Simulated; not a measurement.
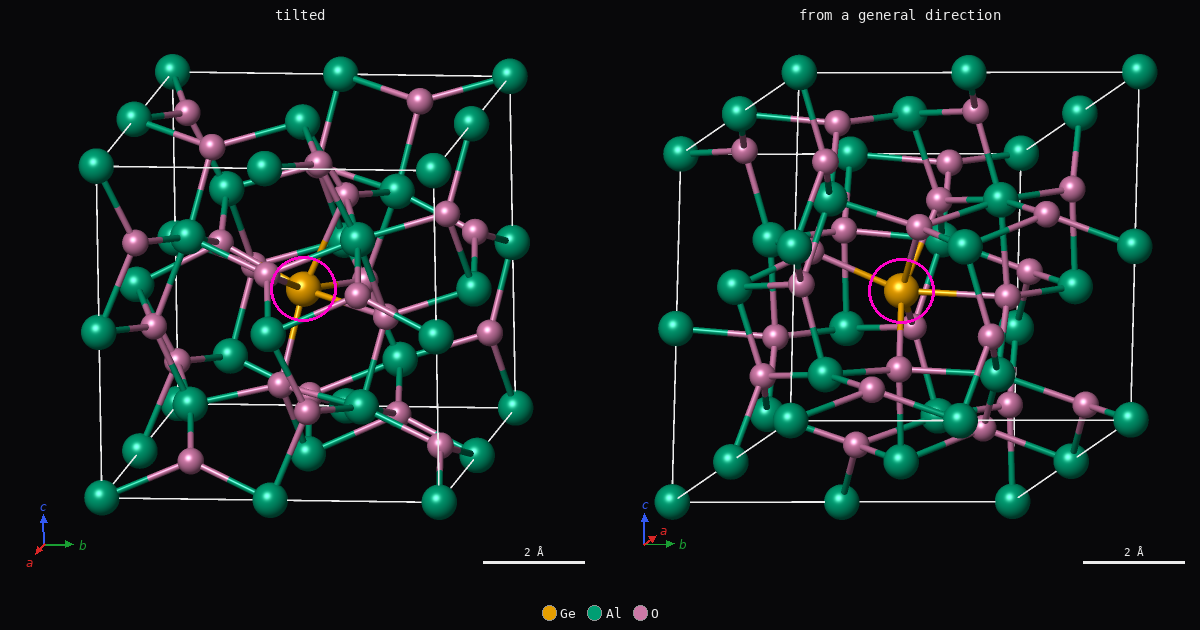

A ball-and-stick rendering, viewed slightly off an axis and from a general direction. The frame is the supercell; atoms at its boundary are shown with their periodic copies. The host is Al₂O₃, in a cell of 40 sites, and the cell is neutral. A ring marks the defect's site.

Which defect is modelled here, and what are its neighbours?

Germanium on an aluminium site (a substitutional impurity). It is bonded to six O at about 2.0 to 2.1 Å. Some metal-metal contacts may not be counted.

All computed values are from DFT PBEsol, scalar-relativistic, plane waves, PAW. Settings: a cutoff energy of 420 eV, k-grid 2×2×2, Gaussian smearing of 0.02 eV, collinear spins.

Does the defect carry a magnetic moment?

Yes, a net moment of 1.0 μB per cell in this solution.

The atoms were relaxed in the host's cell with the program, DFT PBEsol, scalar-relativistic, plane waves, PAW.

The PBEsol relaxation behind this (40 atoms in its input) took 29 s on 8 threads of Arm Neoverse V1, with a peak memory of 1.2 GiB. The machine was shared, and the program was a development build.
